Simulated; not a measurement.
RbCuCl₃

The calculation's input:

```
crystal:
  lattice:
    - [6.9705, 0.0, 0.0]
    - [0.0, 11.9286, 0.0]
    - [0.0, 0.0, 6.1638]
  atoms:
    - { symbol: Rb, position: [0.0, 0.6687, 0.75] }
    - { symbol: Rb, position: [0.5, 0.8313, 0.25] }
    - { symbol: Rb, position: [0.0, 0.3313, 0.25] }
    - { symbol: Rb, position: [0.5, 0.1687, 0.75] }
    - { symbol: Cu, position: [0.0, 0.0, 0.0], spin: 1.0 }
    - { symbol: Cu, position: [0.5, 0.5, 0.5], spin: 1.0 }
    - { symbol: Cu, position: [0.0, 0.0, 0.5], spin: -1.0 }
    - { symbol: Cu, position: [0.5, 0.5, 0.0], spin: -1.0 }
    - { symbol: Cl, position: [0.7573, 0.9169, 0.8028] }
    - { symbol: Cl, position: [0.7427, 0.5831, 0.3028] }
    - { symbol: Cl, position: [0.2427, 0.9169, 0.6972] }
    - { symbol: Cl, position: [0.2573, 0.5831, 0.1972] }
    - { symbol: Cl, position: [0.2427, 0.0831, 0.1972] }
    - { symbol: Cl, position: [0.2573, 0.4169, 0.6972] }
    - { symbol: Cl, position: [0.7573, 0.0831, 0.3028] }
    - { symbol: Cl, position: [0.7427, 0.4169, 0.8028] }
    - { symbol: Cl, position: [0.0, 0.8491, 0.25] }
    - { symbol: Cl, position: [0.5, 0.6509, 0.75] }
    - { symbol: Cl, position: [0.0, 0.1509, 0.75] }
    - { symbol: Cl, position: [0.5, 0.3491, 0.25] }
magnetization:
  spin_polarized: true
scf:
  occupations: { method: gaussian, width: 0.02 }
output:
  forces: true
  stress: true
  populations: true
  write_density: true
  write_potential: true
  elf: true
  volumetric_format: npy
hamiltonian:
  hubbard: { sites: [{ species: Cu, l: d, u_eff: 9.0 }] }
  xc: pbe
kpoints:
  mp_grid: { grid: [4, 2, 4] }
```

Run with:

```sh
dft run input.yaml --threads 8 --pin off --max-ram 16384MiB --backend cpu --events-out ev --progress --plain --runs-dir out
```

Below, planes, directions and counts refer to the cell of the magnetic structure (a = 6.97 Å, b = 6.16 Å, c = 13.82 Å, α = 90.00°, β = 120.30°, γ = 90.00°).

Space group Pbcn; Hubbard U of 9 eV on Cu d only; spin-polarised.

Level of theory: DFT PBE+U, scalar-relativistic, plane waves, PAW.

The density is the valence pseudo-density of a PAW calculation; it isn't the true density close to the nuclei.

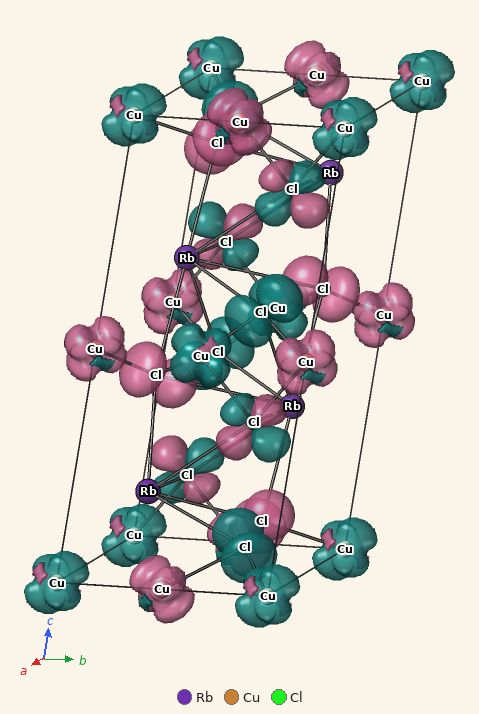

Figure 1. Isosurfaces of the spin density (up minus down) at +0.015 (teal) and −0.015 e/Å³ (pink), seen slightly off an axis. Sticks mark near contacts.

Question: Which atoms carry the moments, and with what signs?

Answer: The spin density sits on Cu: +0.5 μB (×2) and −0.5 μB (×2) in one cell of 20 atoms, with smaller moments on Cl (±0.10 μB): antiferromagnetic in this solution, which needn't be the ground state, with every nearest magnetic neighbour opposed. The cell of the calculation (20 atoms) carries 0.0 μB of net spin moment.

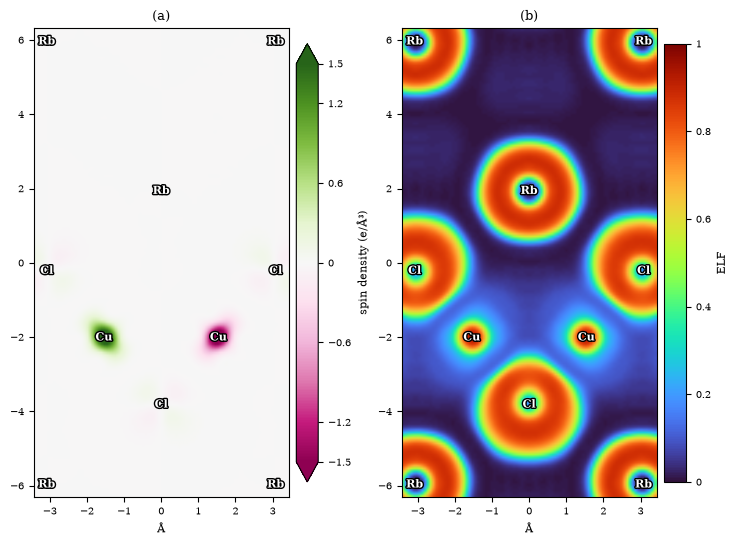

Figure 2. (a) magnetisation density (up minus down); (b) electron localisation function on the (101̄) plane of the cell of the magnetic structure.

Question: What does the map show?

Answer: The plane passes through Rb, Cu and Cl nuclei. Cu–Cl (2.37 Å): the ELF peaks at about 0.85 in the valence shell of Cl, 0.7 Å from its nucleus, and is about 0.40 at the midpoint. Rb–Cl (3.76 Å): the ELF is about 0 at the midpoint; a closed-shell, largely ionic contact. The features right at Rb and Cu lie inside the PAW spheres, where the map follows smoothed inner orbitals and isn't to be read closely.

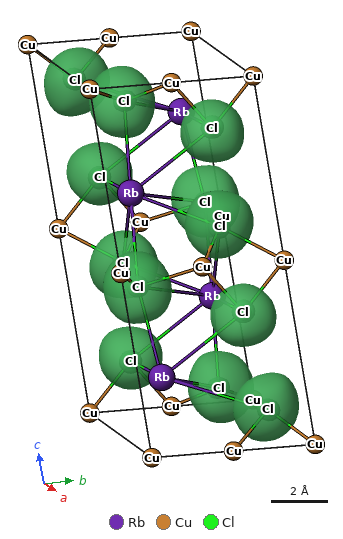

Figure 3. Isosurface of the ELF at 0.7 (green), seen slightly off an axis. Core shells and regions of very low density are left out. Sticks mark near contacts.

Question: Where are the electrons localised?

Answer: At this value the surface marks out twelve regions wrapped around Cl (the valence shell of each), counted in one cell of 20 atoms. Regions shared between cells count once.


Cu–Cl (2.31 Å): the ELF peaks at about 0.85 in the valence shell of Cl, 0.8 Å from its nucleus, and is about 0.45 at the midpoint. Rb–Cl (3.43 Å): the ELF is about 0.05 at the midpoint: an ionic contact with no shared pair.

Question: Metal or insulator at this level of theory?

Answer: It is gapped, with a Kohn–Sham gap of 0.88 eV on the k-point mesh (the band edges may lie off the mesh, which would make the gap smaller).

Time and hardware: the PBE+U single point behind this (20 atoms in its input) took 90 s of wall time on 8 threads of Arm Neoverse V1, with a peak memory of 3.9 GiB. The host was shared with other jobs. The program was a development build.
